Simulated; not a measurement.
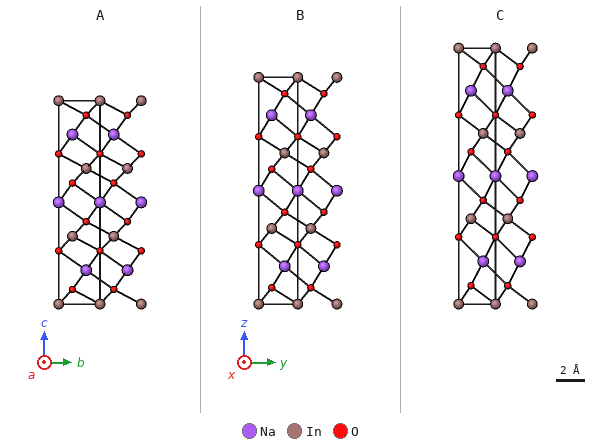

Crystalline NaInO₂ (R-3m): the ratio of the cell's length along z to its lengths across, counted as 1 for the reference, is changed at fixed volume (a c/a path), with the atoms kept at their fractional coordinates. x, y and z are the Cartesian axes of the input. A ball-and-stick model of the conventional cell (3 times the calculation's cell), repeated 2 × 2 × 1 with one cell outlined, seen along the a axis. Lengths and directions refer to the drawn axes.

Theory: DFT LDA, scalar-relativistic, plane waves, PAW. Set-up: plane-wave cutoff 420 eV; k-point mesh 12 × 12 × 12; occupations gaussian; smearing width 0.05 eV; no spin polarisation. Energies (free energies at the smearing named) are counted from the cell as listed in its source, which wasn't relaxed.

Q: Rank the frames from lowest to highest energy.

A: Lowest first: B (the relative ratio 1.00, 0.0 meV/atom), A (the relative ratio 0.85, 88.8 meV/atom), C (the relative ratio 1.20, 131.0 meV/atom). Over the whole scan: the lowest computed point lies at the relative ratio 1.00 (0.0 meV/atom). The unrelaxed reference is under a pressure of −4.7 GPa. The distortion keeps the space group R-3m. At the relative ratio 1.20 the cell of the drawing goes a 3.246 → 3.054 Å, b 3.246 → 3.054 Å, c 16.278 → 18.382 Å.

Time and hardware: 5 of the runs behind this (LDA single point; inputs of 4 atoms) took 16 to 17 s of wall time each (median 16 s), on one thread (processor not recorded). The program was a development build.
